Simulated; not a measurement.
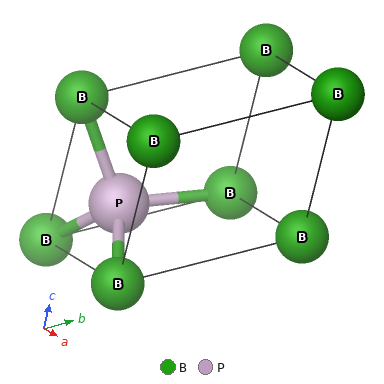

System: BP, space group F-43m (No. 216). The picture shows the cell.

Input file:
```
crystal:
  lattice:
    - [0.0, 2.2600863689, 2.2600863689]
    - [2.2600863689, 0.0, 2.2600863689]
    - [2.2600863689, 2.2600863689, 0.0]
  atoms:
    - { symbol: B, position: [0.0, 0.0, 0.0] }
    - { symbol: P, position: [0.25, 0.25, 0.25] }
basis:
  ecutwfc: 420
kpoints:
  mp_grid: { grid: [10, 10, 10] }
hamiltonian:
  xc: pbesol
scf:
  occupations: { method: fixed }
output:
  forces: true
  stress: true
  eigenvalues: true
  polarization: {}
elastic:
  mode: relaxed_ion
  stencil: two_point
```

Launched with:
```bash
dft run input.yaml --threads 1 --pin off --max-ram 4096MiB --backend cpu --events-out ev --progress --plain --runs-dir out
```

Method: proper piezoelectric stress tensor of an insulator from Berry phases at small strains, Voigt columns xx yy zz yz xz xy, Cartesian axes of the cell vectors; plane waves with PAW datasets, Γ-centred k mesh. Level: PBEsol, no spin polarisation.

```csv
setting,value
wave cutoff,420 eV
k mesh,10×10×10
occupations,fixed
pressure,0 GPa
ions,relaxed
strain amplitude,0.002
```

What does the calculation give for the piezoelectric tensor e in Voigt notation?

The largest components, equal in size at 0.115 C/m², are e14, e25 and e36. Three components exceed 1 % of the largest: e14 = −0.115, e25 = −0.115, e36 = −0.115 C/m².

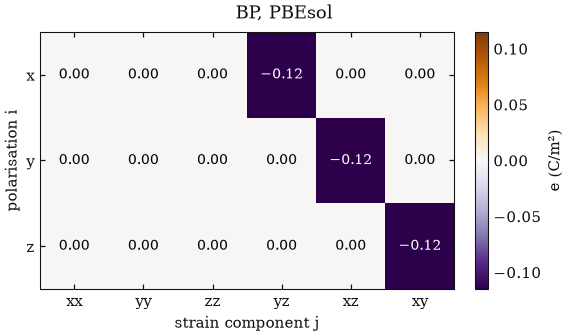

Keep in mind: a crossing between the sampled k points may be missed.

The PBEsol elastic-constant run behind this (2 atoms in its input) took 50 s (wall time) on one thread of Intel Xeon Platinum 8488C (Sapphire Rapids), with a peak memory of 0.42 GiB. The host was shared, so the time is rough. The program was a development build.
